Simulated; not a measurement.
Here is a crystal structure:

```yaml
crystal:
  lattice:
    - [4.17980, 0.00000, 0.00000]
    - [0.00000, 4.17980, 0.00000]
    - [0.00000, 0.00000, 4.17980]
  atoms:
    - { symbol: Mo, position: [0.00000, 0.00000, 0.00000] }
    - { symbol: Mo, position: [0.00000, 0.50000, 0.50000] }
    - { symbol: Mo, position: [0.50000, 0.00000, 0.50000] }
    - { symbol: Mo, position: [0.50000, 0.50000, 0.00000] }
```

### Describe what this structure looks like.

The element is molybdenum. The symmetry is that of Fm-3m (No. 225), on a face-centred cubic lattice. In terms of structure types, this is face-centred cubic (Cu type). The cell holds four atoms. Each Mo has twelve Mo in a cuboctahedral arrangement at 2.96 Å. The bonds build a three-dimensional framework.

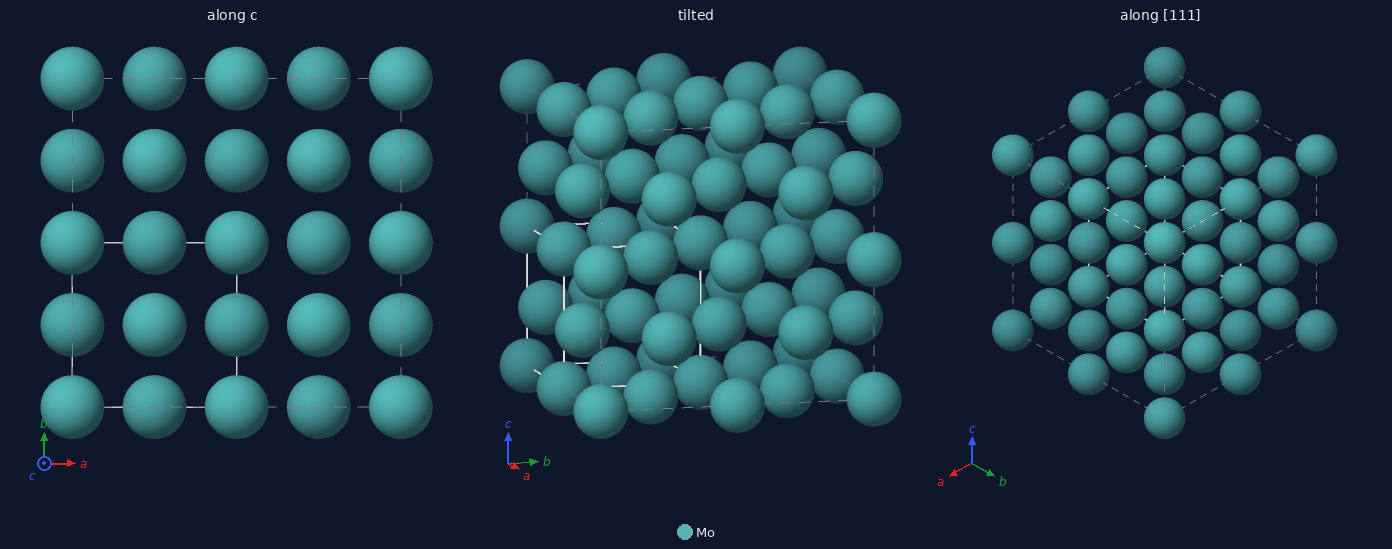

Drawn in the spheres-only manner and seen along the c axis, slightly off an axis and along [111]. Solid lines give the conventional unit cell, repeated here 2×2×2 times. Colours: molybdenum teal.

It goes back to a structure as deposited in the Crystallography Open Database. The cell was then strained or its atoms displaced on purpose. The program was used for an electronic-structure calculation on it.

At this level of theory the cell isn't at rest (stretched, at -24 GPa), so its distances can differ from those at equilibrium, the more so the softer the solid.

Time and hardware: the PBE single point behind this took 1.3 s (wall time) on one thread (processor not recorded). Launch command: `dft run input.yaml --threads 1 --pin off --max-ram 1331MiB --backend cpu --events-out ev --progress --plain --runs-dir out`. The program was a development build.
